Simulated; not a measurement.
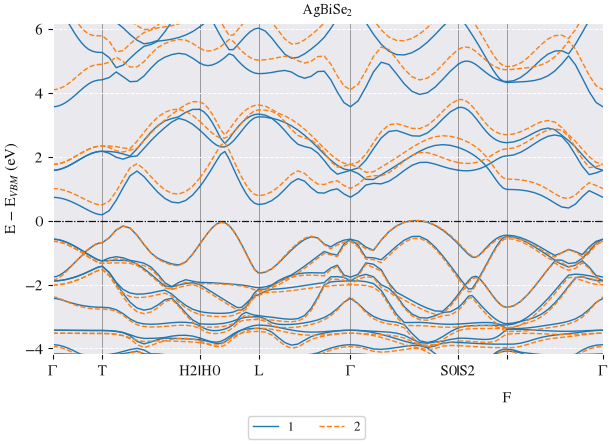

Band structures of AgBiSe2, space group R-3m, 4 atoms in the cell, by two methods on the same cell. Each is counted from its own valence-band top.

Which curve is which? The methods: r2SCAN, PBE.

Answer. 1 is PBE; 2 is r2SCAN. PBE gives a gap of 0.18 eV along the path and r2SCAN gives a gap of 0.49 eV along the path.

Settings. PBE: DFT PBE, scalar-relativistic, plane waves, PAW, no spin polarisation, 12×12×12 k mesh, 420 eV cutoff, Gaussian smearing of 0.01 eV. r2SCAN: DFT r2SCAN, scalar-relativistic, plane waves, PAW, no spin polarisation, 12×12×12 k mesh, 500 eV cutoff.

Spin-orbit coupling is left out, which matters for Bi.

Wall times with 4 atoms in the input: PBE single point, 2 min; r2SCAN single point, 4.1 min. They ran on one thread (processor not recorded). This isn't a like-for-like benchmark. The program was a development build.
